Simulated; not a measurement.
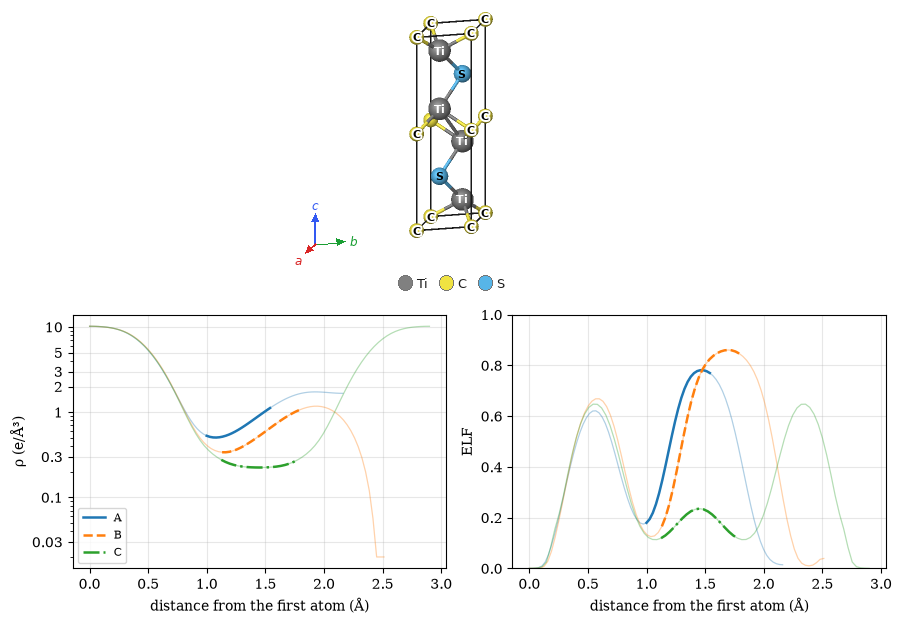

Ti2CS. Valence electron density and ELF along straight lines between neighbouring atoms. Thin, pale parts lie inside the atomic spheres. The structure is drawn too.

Space group P6₃/mmc; computed without spin polarisation.

The calculation used an electronic-structure code, DFT PBE, scalar-relativistic, plane waves, PAW.

Core electrons are frozen (PAW), and the valence fields are smoothed inside the atomic spheres.

```
CELL_PARAMETERS angstrom
3.20308 0.00000 0.00000
-1.60154 2.77395 0.00000
0.00000 0.00000 11.26033
ATOMIC_POSITIONS crystal
Ti 0.33333 0.66667 0.09912
Ti 0.66667 0.33333 0.59912
Ti 0.33333 0.66667 0.40088
Ti 0.66667 0.33333 0.90088
C 0.00000 0.00000 0.00000
C 0.00000 0.00000 0.50000
S 0.66667 0.33333 0.25000
S 0.33333 0.66667 0.75000
```

Which curve belongs to which contact (Ti–C, Ti–S and Ti–Ti)? The first atom named is at distance zero.

Answer. Curve A: Ti–C (2.16 Å): the density is about 0.5 e/Å³ at the midpoint; the ELF peaks at about 0.80 in the valence shell of C, 0.7 Å from its nucleus, and is about 0.25 at the midpoint. Curve B: Ti–S (2.51 Å): ρ is about 0.37 e/Å³ halfway; the ELF peaks at about 0.85 in the valence shell of S, 0.8 Å from its nucleus, and is about 0.40 at the midpoint. Curve C: Ti–Ti (2.90 Å): ρ is about 0.22 e/Å³ halfway; the ELF is about 0.25 at the midpoint: no localised pair shows between them.

Time and hardware: a run of the PBE cell relaxation behind this (8 atoms in its input) took 51 s on 2 threads of Arm Neoverse V1, with a peak memory of 0.52 GiB. Launch command: `dft run input.yaml --threads 2 --pin off --max-ram 5120MiB --backend cpu --events-out ev --progress --plain --runs-dir out`. The host was shared with other jobs. The program was a development build.
